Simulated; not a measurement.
**Two runs on FeCo$_{3}$**

System: FeCo$_{3}$ (Pm-3m, 4 atoms in the cell).
Method of run A: DFT PBEsol, scalar-relativistic, plane waves, PAW, spin-polarised.

The structure derives from a Materials Project entry. Text and figures count atoms from 1; the logs count them from 0 in places.

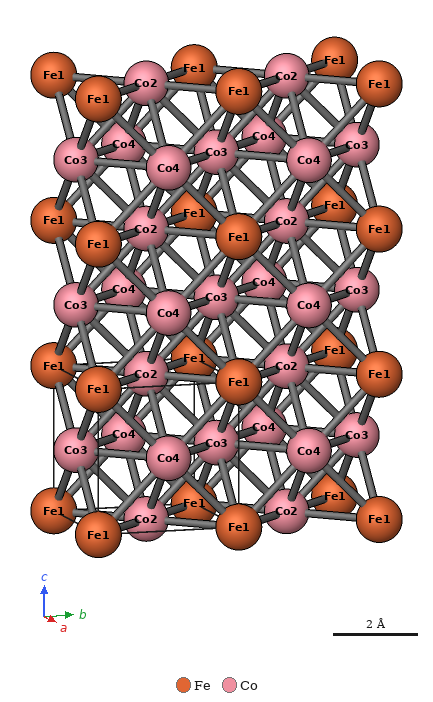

**Figure 1.** The input geometry (ball-and-stick view of the cell of the calculation, repeated 1 × 2 × 3, seen slightly off an axis; atoms are numbered from 1 in the order of the input). An atom can appear more than once, as a periodic image. Near neighbours in the periodic cell (some may lie outside the picture): Fe has 12 Co at 2.50 Å; Co has 8 Co at 2.50 Å and 4 Fe at 2.50 Å.

### Input file, run A
```yaml
crystal:
  lattice:
    - [3.53570262, 0.0, 0.0]
    - [0.0, 3.53570262, 0.0]
    - [0.0, 0.0, 3.53570262]
  atoms:
    - { symbol: Fe, position: [0.0, 0.0, 0.0], spin: 4.0 }
    - { symbol: Co, position: [0.5, 0.5, 0.0], spin: -3.0 }
    - { symbol: Co, position: [0.5, 0.0, 0.5], spin: -3.0 }
    - { symbol: Co, position: [0.0, 0.5, 0.5], spin: -3.0 }
basis:
  ecutwfc: 420
kpoints:
  mp_grid: { grid: [12, 12, 12] }
hamiltonian:
  xc: pbesol
scf:
  occupations: { method: gaussian, width: 0.1 }
  lower_state_search: "off"
output:
  forces: true
  stress: true
  eigenvalues: true
  populations: true
magnetization:
  spin_polarized: true
```

Launched with:
```bash
dft run input.yaml --threads 1 --pin off --max-ram 2560MiB --backend cpu --events-out ev --progress --plain --runs-dir out
```

Hardware: 1 thread of Arm Neoverse V1, 24 GiB of memory available, shared host.

### Output, shortened to warnings, some set-up lines, iterations and results (run A)
```
Basis set: ecut = 420 eV, 847 PW (Γ), exchange–correlation on 48×48×48 points (8 copies of the dense FFT grid, shifted against one another)
Symmetry: 48 space group operations
k-points: 84 of 1728
Initial density: superposition of atomic densities (chi_scale 0.1, normalization cell)
[...]
SCF iter   1: F=—  HF=-19725.746039 eV  |F-HF|=—  |Δ(HF+E_count)|=         —  Δρ=1.45e-1 (↑1.45e-1 ↓1.36e-1)  dr2=4.57e0  dr2_m=6.81e0  M=-2.069 μB ∫|m|=8.420 μB  β_m=0.30  …
SCF iter   2: F=—  HF=-19725.689598 eV  |F-HF|=—  |Δ(HF+E_count)|=   5.64e-2  Δρ=1.97e-1 (↑5.71e-2 ↓1.97e-1)  dr2=8.82e0  dr2_m=6.29e0  M=-4.039 μB ∫|m|=8.507 μB  β_m=0.30  …
SCF iter   3: F=—  HF=-19725.398762 eV  |F-HF|=—  |Δ(HF+E_count)|=   2.91e-1  Δρ=1.59e-1 (↑1.59e-1 ↓1.16e-1)  dr2=2.78e0  dr2_m=7.27e0  M=-2.039 μB ∫|m|=8.452 μB  β_m=0.30  …
SCF iter   4: F=—  HF=-19726.189395 eV  |F-HF|=—  |Δ(HF+E_count)|=   7.91e-1  Δρ=1.87e-1 (↑3.27e-2 ↓1.87e-1)  dr2=1.09e1  dr2_m=4.69e0  M=-3.985 μB ∫|m|=8.070 μB  β_m=0.38  …
SCF iter   5: F=—  HF=-19729.172182 eV  |F-HF|=—  |Δ(HF+E_count)|=    2.98e0  Δρ=3.22e-1 (↑3.22e-1 ↓1.48e-1)  dr2=6.06e1  dr2_m=1.11e1  M=0.439 μB ∫|m|=6.413 μB  β_m=0.04  …
[... 37 lines ...]
SCF iter  43: F=—  HF=-19727.691316 eV  |F-HF|=—  |Δ(HF+E_count)|=   1.33e-3  Δρ=9.06e-4 (↑5.70e-4 ↓9.06e-4)  dr2=7.77e-4  dr2_m=2.81e-5  M=7.363 μB ∫|m|=7.856 μB  …
SCF iter  44: F=—  HF=-19727.691245 eV  |F-HF|=—  |Δ(HF+E_count)|=   7.11e-5  Δρ=1.23e-4 (↑1.12e-4 ↓1.23e-4)  dr2=2.84e-6  dr2_m=4.28e-6  M=7.366 μB ∫|m|=7.859 μB  …
SCF iter  45: F=-19727.691244 eV  HF=-19727.691244 eV  |F-HF|=2.96e-9  |Δ(HF+E_count)|=   6.79e-8  Δρ=8.52e-6 (↑5.50e-6 ↓8.52e-6)  dr2=6.11e-9  dr2_m=1.54e-8  M=7.367 μB …
SCF iter  46: F=-19727.691244 eV  HF=-19727.691244 eV  |F-HF|=2.96e-9  |Δ(HF+E_count)|=    0.00e0  Δρ=8.52e-6 (↑5.50e-6 ↓8.52e-6)  dr2=6.12e-9  dr2_m=1.54e-8  M=7.367 μB …
SCF 1 converged in 46 iterations: F = -19727.691244 eV  dr2 = 6.12e-9
SCF converged after 46 iterations
Magnetization: 7.3666 μB (37.1833 up, 29.8167 down)
Absolute magnetization: 7.8625 μB (∫|ρ↑−ρ↓|, with the PAW one-centre terms)
Spin contamination: 0.1158 ħ² per cell (⟨S²⟩ above its minimum at these occupations)
Per-site moments (μB) at R_I (Å): [(2.591515568409035, 1.0312992107801802), (1.661781007779334, 1.0312992107801802), (1.6617810077793345, 1.0312992107801802), (1.661781007779334, 1.0312992107801802)]
Free energy (F): -19727.691244 eV
Harris-Foulkes:  -19727.691244 eV  (|F-HF|=2.96e-9)
Internal energy: -19727.670155 eV  (E = F + TS)
E sigma→0 (E₀):  -19727.680700 eV
Entropy (-TS):   -0.021090 eV (-5.272 meV/atom)
Fermi energy:    18.387652 eV
--- Per-component energies (eV) ---
  E_band       = -956.589843
  E_kinetic    = 1710.485270
  E_local      = -10614.071205  (includes V_loc(G=0)·N_el)
  E_nonlocal   = 1588.226320
  E_hartree    = 4440.858574
  E_xc         = -589.763547
  E_vxc        = -764.152086  (∫ρ·V_xc dr)
  E_paw        = -5783.103835  (= ΣΔE_a)
  E_vpaw       = -1758.796540  (= ΣTr[D̂ρ^β])
  E_aug_tail   = 0.000982  (compensation charges beyond the density's cutoff)
  E_ewald      = -10481.047173
  E_core_change = 0.744459  (= ΣΔE_core)
  E_smearing   = -0.021090  (= −TS)
  E_closure    = -0.000000  (closes the sum)
  Σ components = -19727.691244   (vs F -19727.691244, Δ=0.00e0)
--- Forces (eV/Å), atoms counted from 1 ---
  atom   1  Fe    -0.00000000    -0.00000000    -0.00000000
  atom   2  Co     0.00000000     0.00000000     0.00000000
  atom   3  Co    -0.00000000    -0.00000000     0.00000000
  atom   4  Co     0.00000000     0.00000000     0.00000000
  max |Σ_I F_I| component: 1.01e-28 eV/Å
--- Stress (GPa, compression-positive) ---
       -8.476777       0.000000       0.000000
        0.000000      -8.476777       0.000000
        0.000000       0.000000      -8.476777
  P = ⅓ Tr σ = -8.4768 GPa (-84.768 kbar)
--- Löwdin populations: 4 sites ---
  site symbol       q [e]    m [muB]
     0     Fe     15.7855     2.6420
     1     Co     16.7683     1.6566
     2     Co     16.7683     1.6566
     3     Co     16.7683     1.6566
  spilling = 0.013576 (of n_electrons = 67.000000)
```

For run B the input was changed thus:
```diff
-  ecutwfc: 420
+  ecutwfc: 500
-  xc: pbesol
+  xc: r2scan
```

What does this change do to the results?

The total energies belong to different methods, so their difference says nothing on which is more stable or more accurate. The net moment of the cell goes from 7.37 to −2.84 μB. The pressure goes from −8.48 to −4.70 GPa. The functional changes from PBEsol to r2SCAN. The SCF takes 35 iterations against 46. The plane waves at Γ go from 847 to 1141. On the same kind of shared host run B took about 0.56 times as long.

### Output, shortened to warnings, some set-up lines, iterations and results (run B)
```
Basis set: ecut = 500 eV, 1141 PW (Γ), exchange–correlation on 108×108×108 points (64 copies of the dense FFT grid, shifted against one another)
Symmetry: 48 space group operations
k-points: 84 of 1728
Initial density: superposition of atomic densities (chi_scale 0.1, normalization cell)
[...]
SCF iter   1: F=-19874.999572 eV  HF=-19877.671695 eV  |F-HF|=2.67e0  |Δ(HF+E_count)|=         —  Δρ=1.14e-1 (↑1.14e-1 ↓9.54e-2)  dr2=4.44e0  dr2_τ=8.12e-2  dr2_m=3.45e0  …
SCF iter   2: F=-19874.228440 eV  HF=-19877.873003 eV  |F-HF|=3.64e0  |Δ(HF+E_count)|=   2.01e-1  Δρ=1.32e-1 (↑3.87e-2 ↓1.32e-1)  dr2=4.86e0  dr2_τ=1.26e-1  dr2_m=2.53e0  …
SCF iter   3: F=-19878.305125 eV  HF=-19877.803689 eV  |F-HF|=5.01e-1  |Δ(HF+E_count)|=   6.93e-2  Δρ=8.51e-2 (↑8.51e-2 ↓8.03e-2)  dr2=3.14e-1  dr2_τ=6.72e-2  dr2_m=2.68e0  …
SCF iter   4: F=-19878.482149 eV  HF=-19878.135884 eV  |F-HF|=3.46e-1  |Δ(HF+E_count)|=   3.32e-1  Δρ=3.67e-2 (↑1.98e-2 ↓3.67e-2)  dr2=2.20e-1  dr2_τ=1.09e-2  dr2_m=2.66e-1  …
SCF iter   5: F=-19878.321969 eV  HF=-19878.207657 eV  |F-HF|=1.14e-1  |Δ(HF+E_count)|=   7.18e-2  Δρ=2.91e-2 (↑2.91e-2 ↓2.70e-2)  dr2=5.04e-1  dr2_τ=3.86e-3  dr2_m=1.91e-1  …
[... 26 lines ...]
SCF iter  32: F=-19879.224680 eV  HF=-19879.224680 eV  |F-HF|=4.96e-7  |Δ(HF+E_count)|=   5.85e-7  Δρ=1.64e-5 (↑1.64e-5 ↓6.31e-6)  dr2=9.53e-8  dr2_τ=9.33e-10  dr2_m=2.46e-8  …
SCF iter  33: F=-19879.224681 eV  HF=-19879.224681 eV  |F-HF|=1.04e-7  |Δ(HF+E_count)|=   6.50e-7  Δρ=1.43e-5 (↑1.43e-5 ↓3.30e-6)  dr2=8.16e-8  dr2_τ=7.07e-10  dr2_m=1.71e-8  …
SCF iter  34: F=-19879.224681 eV  HF=-19879.224681 eV  |F-HF|=1.03e-7  |Δ(HF+E_count)|=   2.21e-7  Δρ=6.61e-6 (↑5.83e-6 ↓6.61e-6)  dr2=7.67e-9  dr2_τ=2.76e-10  dr2_m=1.22e-8  …
SCF iter  35: F=-19879.224681 eV  HF=-19879.224681 eV  |F-HF|=1.31e-8  |Δ(HF+E_count)|=   4.45e-7  Δρ=2.81e-6 (↑2.81e-6 ↓2.44e-6)  dr2=2.13e-9  dr2_τ=9.81e-11  dr2_m=1.44e-9  …
SCF 1 converged in 35 iterations: F = -19879.224681 eV  dr2 = 2.13e-9
this state was not tested for a lower state beside it, because the mixer in use, unlike msr1, does not test its closes by its own steps (another_mixer; see scf.mixing.algorithm and scf.lower_state_search)
SCF converged after 35 iterations
Magnetization: -2.8393 μB (32.0803 up, 34.9197 down)
Absolute magnetization: 7.2260 μB (∫|ρ↑−ρ↓|, with the PAW one-centre terms)
Spin contamination: 2.0300 ħ² per cell (⟨S²⟩ above its minimum at these occupations)
Per-site moments (μB) at R_I (Å): [(1.7953658042934872, 1.0312992107801802), (-1.6702986669613018, 1.0312992107801802), (-1.670298666961301, 1.0312992107801802), (-1.6702986669613018, 1.0312992107801802)]
Free energy (F): -19879.224681 eV
Harris-Foulkes:  -19879.224681 eV  (|F-HF|=1.31e-8)
Internal energy: -19879.202595 eV  (E = F + TS)
E sigma→0 (E₀):  -19879.213638 eV
Entropy (-TS):   -0.022086 eV (-5.522 meV/atom)
Fermi energy:    18.685184 eV
--- Per-component energies (eV) ---
  E_band       = -1047.258993
  E_kinetic    = 1712.381248
  E_local      = -10621.436725  (includes V_loc(G=0)·N_el)
  E_nonlocal   = 1589.521504
  E_hartree    = 4457.114200
  E_xc         = -586.021410
  E_vxc        = -857.683835  (∫ρ·V_xc dr)
  E_paw        = -5948.539525  (= ΣΔE_a)
  E_vpaw       = -1840.517350  (= ΣTr[D̂ρ^β])
  E_aug_tail   = 0.000379  (compensation charges beyond the density's cutoff)
  E_vtau       = 56.249253  (kinetic-family band-sum trace: ∫τ·v_τ [+ j·A + Jᵃ·Aᵃ] dr)
  E_ewald      = -10481.047173
  E_core_change = -1.175094  (= ΣΔE_core)
  E_smearing   = -0.022086  (= −TS)
  E_closure    = -0.000000  (closes the sum)
  Σ components = -19879.224681   (vs F -19879.224681, Δ=0.00e0)
--- Forces (eV/Å), atoms counted from 1 ---
  atom   1  Fe    -0.00000000    -0.00000000    -0.00000000
  atom   2  Co     0.00000000     0.00000000     0.00000000
  atom   3  Co     0.00000000    -0.00000000     0.00000000
  atom   4  Co     0.00000000     0.00000000    -0.00000000
  max |Σ_I F_I| component: 4.20e-28 eV/Å
--- Stress (GPa, compression-positive) ---
       -4.704829      -0.000000      -0.000000
        0.000000      -4.704829       0.000000
        0.000000       0.000000      -4.704829
  P = ⅓ Tr σ = -4.7048 GPa (-47.048 kbar)
--- Löwdin populations: 4 sites ---
  site symbol       q [e]    m [muB]
     0     Fe     15.8397     1.8541
     1     Co     16.7354    -1.6428
     2     Co     16.7354    -1.6428
     3     Co     16.7354    -1.6428
  spilling = 0.014241 (of n_electrons = 67.000000)
```

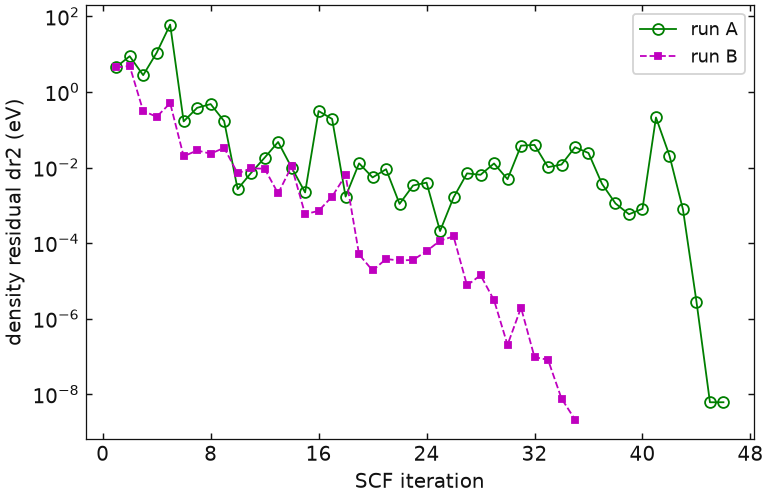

**Figure 2.** Convergence of the two runs: density residual dr2 against the SCF iteration. Run A takes 46 iterations in all, and run B takes 35.

### The two runs side by side

| quantity | run A | run B |
| --- | --- | --- |
| outcome | converged | converged |
| free energy per atom (eV) | −4931.9228 | −4969.8062 |
| energy per atom, smearing taken to zero (eV) | −4931.9202 | −4969.8034 |
| gap on the mesh (eV) | 0.00 | 0.00 |
| net moment of the cell (μB) | 7.37 | −2.84 |
| absolute moment of the cell (μB) | 7.86 | 7.23 |
| pressure (GPa) | −8.48 | −4.70 |
| largest force (eV/Å) | 0.000 | 0.000 |
| SCF iterations | 46 | 35 |
| irreducible k-points | 84 | 84 |
| plane waves at Γ | 847 | 1141 |
| wall time (shared host) | 4.8 min | 2.7 min |

For run A: The cell is under a tension of 8.5 GPa at this level, so it is not at its volume of zero pressure. For run B: The electronic state found may not be the lowest one. Warnings: no lower state was ruled out.
